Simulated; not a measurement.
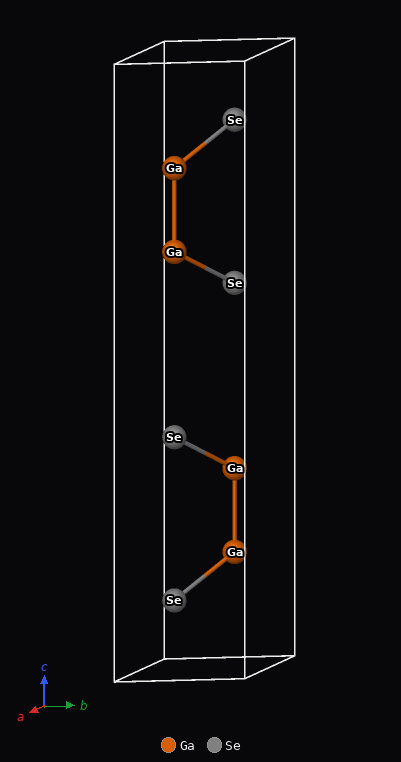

An orthographic ball-and-stick view of the structure, slightly off an axis. One conventional unit cell is outlined, and atoms on its boundary appear in each equivalent place. Cell: a = 3.82 Å, b = 3.82 Å, c = 18.21 Å, α = 90.00°, β = 90.00°, γ = 120.00°.

Origin of the cell: a structure as deposited in the Crystallography Open Database. Earlier steps of the study, as a rule a relaxation of our own, may have changed the cell and positions, so they can lie some per cent off the listed ones. The program was used for an electronic-structure calculation on it.

Q: Notes on the structure:

A: The formula is GaSe. Space group: P6_3/mmc (No. 194). Lattice: primitive hexagonal. Atoms per cell: 8 (4 Ga, 4 Se). Ga is coordinated by three Se and one Ga in a distorted tetrahedral arrangement (about 2.5 Å to Se, 2.5 Å to Ga). The coordination shell of Se holds three Ga in a trigonal pyramidal arrangement at about 2.5 Å. The contacts within bonding distance build GaSe layers parallel to (001).

Computational set-up: DFT PBEsol, scalar-relativistic, plane waves, PAW, a basis cut at 420 eV, a 12×12×2 mesh of k-points, Gaussian smearing of 0.02 eV, no spin polarisation.

Q: Is it a metal or an insulator at this level of theory?

A: A semiconductor at this level, with a gap of 1.27 eV, indirect.

Q: How are the electrons shared out in a Bader analysis?

A: Ga +0.65 e; Se -0.65 e.

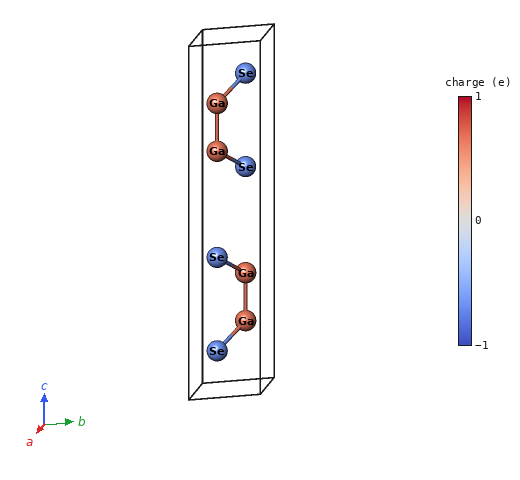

The atoms coloured by those charges. The run's cell of 8 atoms is drawn.

Q: Has the structure come to rest?

A: No. The largest force is 0.23 eV/Å, on Se. The pressure is -2.2 GPa, so the cell would contract.

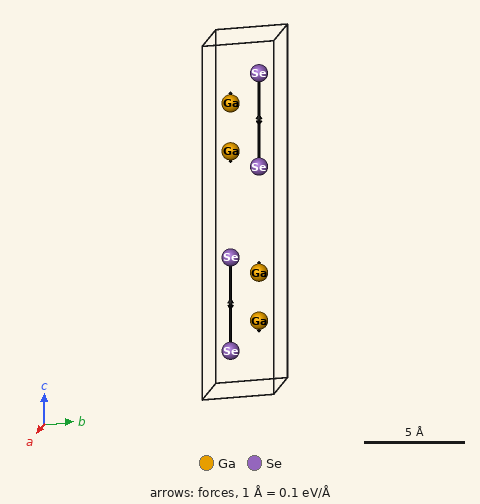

The forces as arrows. The run's cell of 8 atoms is drawn.

Cost: a run of the PBEsol single point behind this (8 atoms in its input) took 3.1 min (wall time) on one thread of Arm Neoverse V2, with a peak memory of 1.4 GiB. Command: `dft run input.yaml --threads 1 --pin off --max-ram 2560MiB --backend cpu --events-out ev --progress --plain --runs-dir out`. The host was shared, and the program was a development build.
